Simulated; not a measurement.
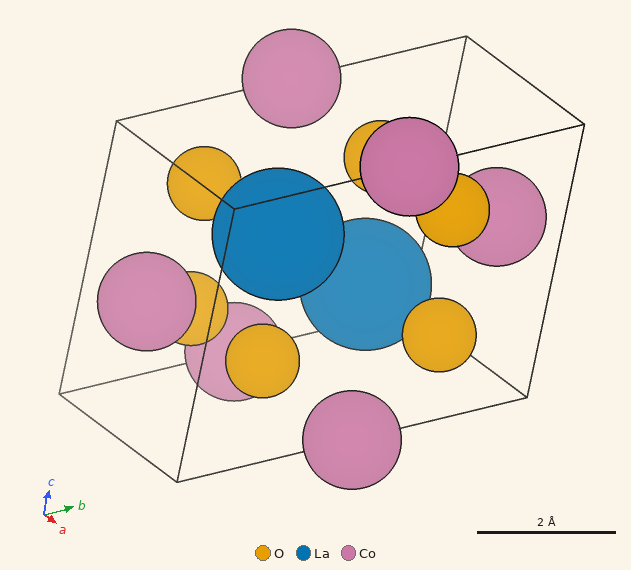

The figure gives a spheres-only picture of the atoms, viewed slightly off an axis. The simulation cell is drawn as a box.

```yaml
crystal:
  lattice:
    - [2.64935, 2.75651, 3.87244]
    - [2.64935, -2.75651, 3.87244]
    - [5.44146, 0.00000, 0.00000]
  atoms:
    - { symbol: O, position: [0.69320, 0.30680, 0.25000] }
    - { symbol: O, position: [0.30680, 0.69320, 0.75000] }
    - { symbol: La, position: [0.25019, 0.74981, 0.25000] }
    - { symbol: La, position: [0.74981, 0.25019, 0.75000] }
    - { symbol: O, position: [0.26250, 0.19610, 0.79480] }
    - { symbol: O, position: [0.80390, 0.73750, 0.70520] }
    - { symbol: O, position: [0.73750, 0.80390, 0.20520] }
    - { symbol: O, position: [0.19610, 0.26250, 0.29480] }
    - { symbol: Co, position: [0.50000, 0.00000, 0.50000] }
    - { symbol: Co, position: [0.00000, 0.50000, 0.00000] }
```

Computational set-up: DFT, PAW plane waves, PBE, wavefunction cutoff 420 eV, 5×5×5 k-points, Fermi-Dirac smearing of 0.01 eV, no spin polarisation (a spin-restricted run, not always the ground state).

State the Bader charges by element.

La +2.09 e; Co +1.35 e; O -1.15 e.

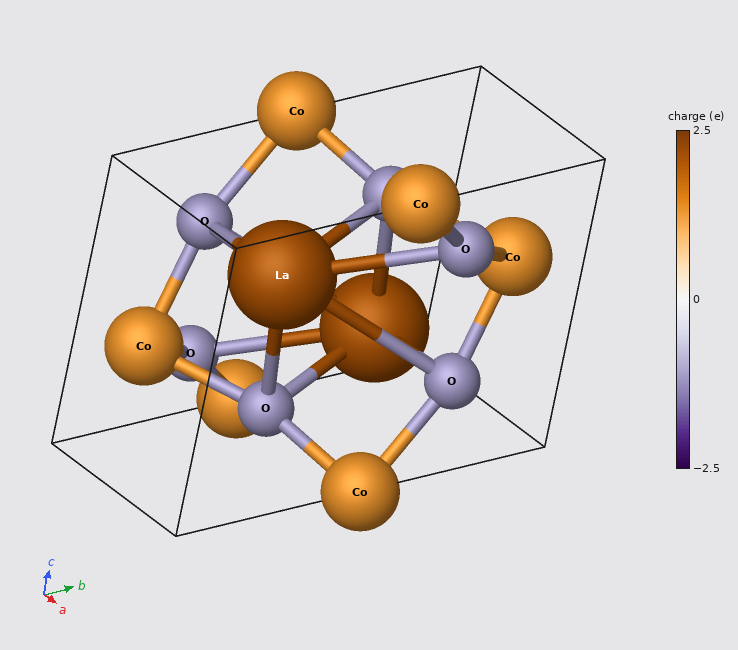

The atoms coloured by those charges.

About the cell: it is a structure as deposited in the Crystallography Open Database, scaled to 104.6 % of the listed volume, and it is unrelaxed. A calculation with the program used it as input.

At this level of theory the cell isn't at rest (stretched, at -6 GPa), so its distances can differ from those at equilibrium, the more so the softer the solid.

The run behind this (10 atoms in its input) needed 2.8 min of wall time on one thread (processor not recorded). The program was a development build.
